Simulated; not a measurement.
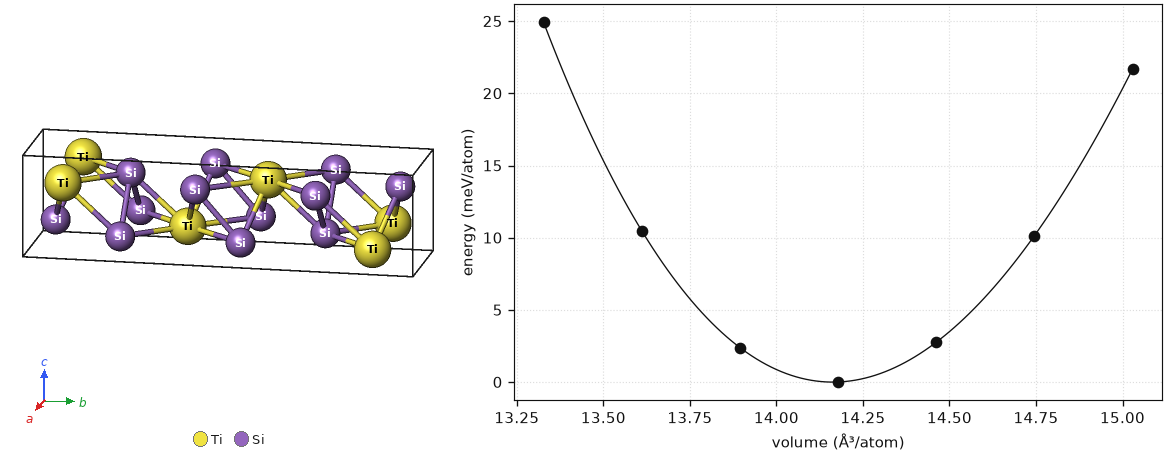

The figure shows the energy against volume for TiSi₂, space group Cmcm (No. 63). The conventional cell is drawn beside the plot.

Structure:
```
Ti Si
1.0
     1.76511   -6.75928    0.00000
     1.76511    6.75928    0.00000
     0.00000    0.00000    3.56517
Ti Si
2 4
Direct
  0.10312 0.89688 0.25000
  0.89688 0.10312 0.75000
  0.75031 0.24969 0.25000
  0.24969 0.75031 0.75000
  0.44175 0.55825 0.25000
  0.55825 0.44175 0.75000
```

Computed with an electronic-structure code: plane-wave DFT, no spin polarisation; energies at scaled volumes of the given cell, shape and fractions fixed, counted from the fit's minimum, third-order Birch-Murnaghan fit. Level: r2SCAN.

- k mesh: 8×8×8
- occupations: Fermi–Dirac
- smearing width: 0.05 eV
- potentials: built-in PAW
- wave cutoff: 500 eV
- density cutoff: 2000 eV

This calculation gives: equilibrium volume 14.16 Å³/atom and bulk modulus 146 GPa.

Now the level changes from r2SCAN to LDA. The second calculation uses wave cutoff 420.0 eV. Predict the effect.

The equilibrium volume falls from 14.16 to 13.65 Å³/atom (−3.6 %) and the bulk modulus rises from 146 to 155 GPa (+6.2 %).

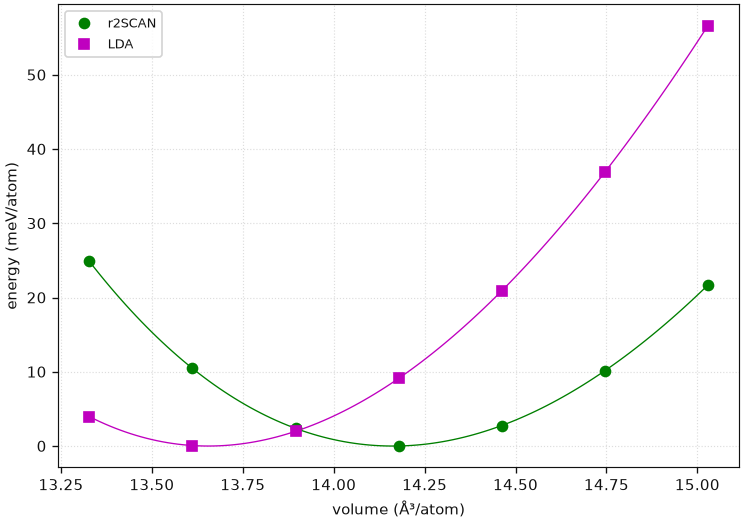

The two results together.

For both, limits of the calculation: shape and atomic fractions are frozen while scaling, which makes layered, chain and framework solids too stiff.

V0 and the bulk modulus come from third-order Birch–Murnaghan fits.

Wall times with 6 atoms in the input: LDA single point (7 runs), 7.8 to 12 s each; r2SCAN single point (7 runs), 18 to 24 s each; LDA equation of state, 67 s; r2SCAN equation of state, 2.4 min. They ran on one thread of Intel Xeon at 2.3 GHz. This isn't a like-for-like benchmark. The hosts were shared, and the program was a development build.
